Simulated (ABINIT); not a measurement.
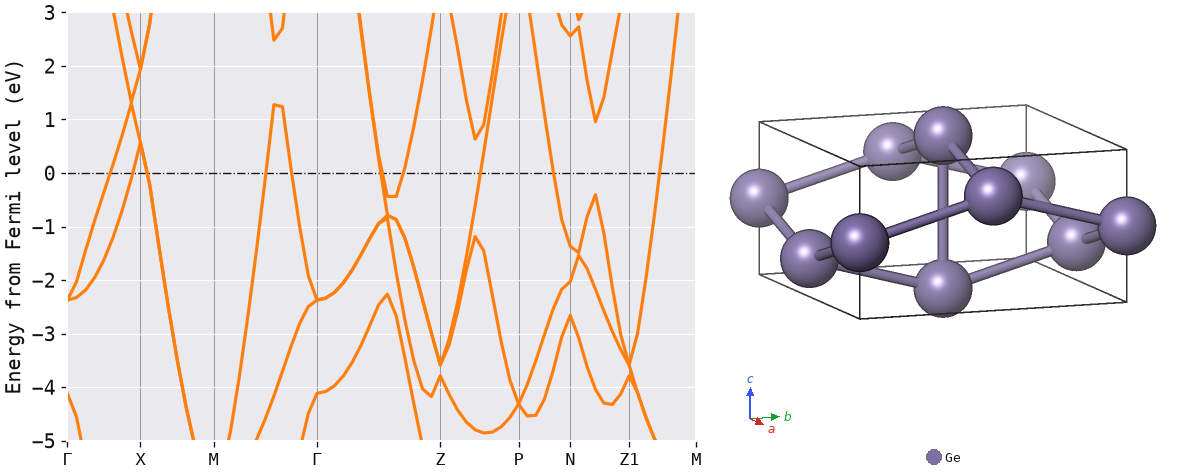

Band structure, beside the structure. Energies are counted from the Fermi level. The path runs straight from each named point to the next.

This input was run:

```
# Datasets: ground state, then fixed potential
ndtset 2

# Pseudopotentials
pp_dirpath "./"
pseudos "Ge.GGA_PBE-JTH.xml"

# Structure
acell 3.8998406021 3.8998406021 3.8998406021 Angstrom
rprim
    -0.6601525502     0.6601525502     0.3583255794
     0.6601525502    -0.6601525502     0.3583255794
     0.6601525502     0.6601525502    -0.3583255794
ntypat 1
znucl 32
natom 2
typat 1 1
xcart
     0.0000000000     0.0000000000     2.6407271787
     4.8650804796     0.0000000000     1.3203635894

# Plane-wave basis
ecut 20.0
pawecutdg 40.0

# Exchange and correlation
ixc 27

# Bands and occupations
occopt 3
tsmear 0.05 eV

# SCF cycle
nstep 100

# Output
iomode 3
prtwf 0
prteig 0
prtebands 0
enunit 1
prtden1 1
prtvha1 1
prtvclmb1 1
prtpot1 1

# Dataset 1
kptopt1 1
ngkpt1 11 11 11
nshiftk1 1
shiftk1 0.0 0.0 0.0
nband1 18
tolvrs1 1.0e-9

# Dataset 2: bands along G-X-M-G-Z-P-N-Z1-M
iscf2 -2
getden2 1
nband2 22
nbdbuf2 2
tolwfr2 1.0e-12
kptopt2 -8
ndivsm2 6
prteig2 1
kptbounds2
     0.0000000000     0.0000000000     0.0000000000
     0.0000000000     0.0000000000     0.5000000000
    -0.5000000000     0.5000000000     0.5000000000
     0.0000000000     0.0000000000     0.0000000000
     0.3236558120     0.3236558120    -0.3236558120
     0.2500000000     0.2500000000     0.2500000000
     0.0000000000     0.5000000000     0.0000000000
    -0.3236558120     0.6763441880     0.3236558120
    -0.5000000000     0.5000000000     0.5000000000
```

System: Ge, space group I4_1/amd, 2 atoms in the primitive cell.

Level of theory: HCTH407, JTH PAW PBE v2.0, no spin polarisation, no spin-orbit coupling, 11×11×11 k mesh, 544 eV cutoff, Fermi-Dirac smearing of 0.05 eV; code ABINIT 10.8.3 (patched build).

Does this material conduct, going by its bands?

A metal: bands cross the Fermi level along this path.

The PAW data sets were made with another functional. This isn't the form of Ge at room conditions, which is diamond. Bands are joined in order of energy, so crossings between the computed points show as kinks or gaps. In reduced coordinates of the cell that was run, X is (0, 0, 0.5), M is (−0.5, 0.5, 0.5), Z is (0.324, 0.324, −0.324), P is (0.25, 0.25, 0.25), N is (0, 0.5, 0) and Z1 is (−0.324, 0.676, 0.324).

Run time: the HCTH407 band structure behind this (2 atoms in its input) took 2.2 min (wall time) on one thread of Arm Neoverse V2. The command was `abinit run.abi > log 2>&1`. The host was shared with other jobs.
